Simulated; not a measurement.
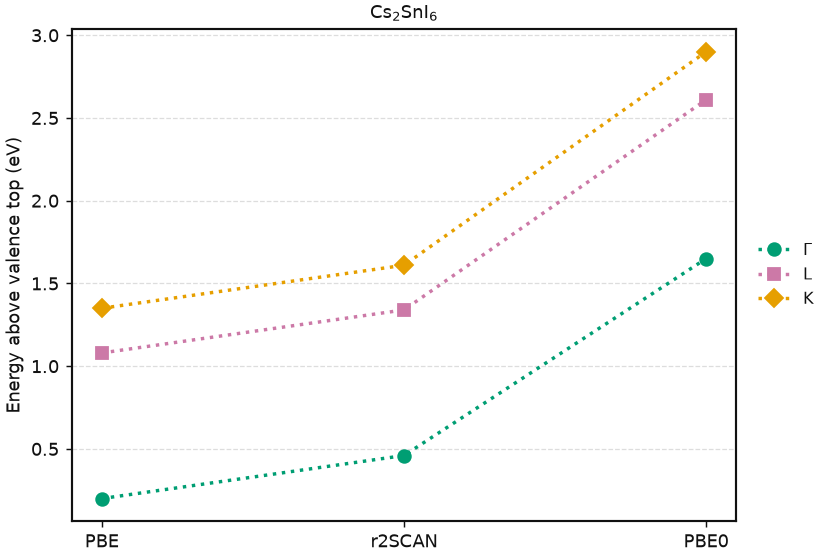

Lowest conduction level at each named k point, counted from the valence-band top at Γ, by several methods on one cell of Cs2SnI6, space group Fm-3m (No. 225), 9 atoms in the primitive cell, relaxed with r2SCAN; cubic a = 11.841 Å. All runs are without spin-orbit coupling and carry no moments.

| method | program | Γ (eV) | L (eV) | K (eV) |
| --- | --- | --- | --- | --- |
| PBE | unnamed code | 0.20 | 1.08 | 1.35 |
| r2SCAN | unnamed code | 0.46 | 1.34 | 1.61 |
| PBE0 | unnamed code | 1.65 | 2.61 | 2.90 |

### What does HSE06 give? It was run as: HSE06, built-in PAW set, 2×2×2 k mesh, 420 eV cutoff, fixed occupations.

HSE06 screens off the long-range part of PBE0's exact exchange, so it lies between PBE and PBE0, here 0.69 eV under PBE0 at Γ. HSE06 gives 0.96 eV at Γ, 1.90 eV at L and 2.19 eV at K, which is +0.76 eV from PBE at Γ.

### Does HSE06 shift these levels rigidly from PBE?

The shifts are +0.76 eV at Γ, +0.82 eV at L and +0.84 eV at K, and at points that aren't plotted +0.84 eV (X) and +0.84 eV (W): over the named points that both runs hold, a spread of 0.08 eV on a mean of 0.82 eV, so one shift describes them well.

### How do the methods rank at Γ?

From low to high: PBE 0.20, r2SCAN 0.46, HSE06 0.96, PBE0 1.65 eV.

Settings. PBE: built-in PAW set, 4×4×4 k mesh, 420 eV cutoff, Fermi-Dirac smearing of 0.02 eV. r2SCAN: built-in PAW set, 4×4×4 k mesh, 500 eV cutoff, fixed occupations. PBE0: built-in PAW set, 2×2×2 k mesh, 420 eV cutoff, fixed occupations.

Spin-orbit coupling is left out, which matters for I and Sn. r2SCAN, HSE06 and PBE0: the PAW data sets were made with another functional. LDA, GGA and most meta-GGA functionals understate gaps. HSE06 and PBE0: the k mesh is coarse, so the values aren't converged, least of all with exact exchange.

Wall times with 9 atoms in the input, where recorded: r2SCAN single point, 27 s; PBE band structure, 32 s. They ran on 2 threads (processor not recorded). Launch command: `dft run input.yaml --threads 2 --pin off --max-ram 29491MiB --backend cpu --events-out ev --progress --plain --runs-dir out`. Each time covers all that its run computed. The program was a development build.
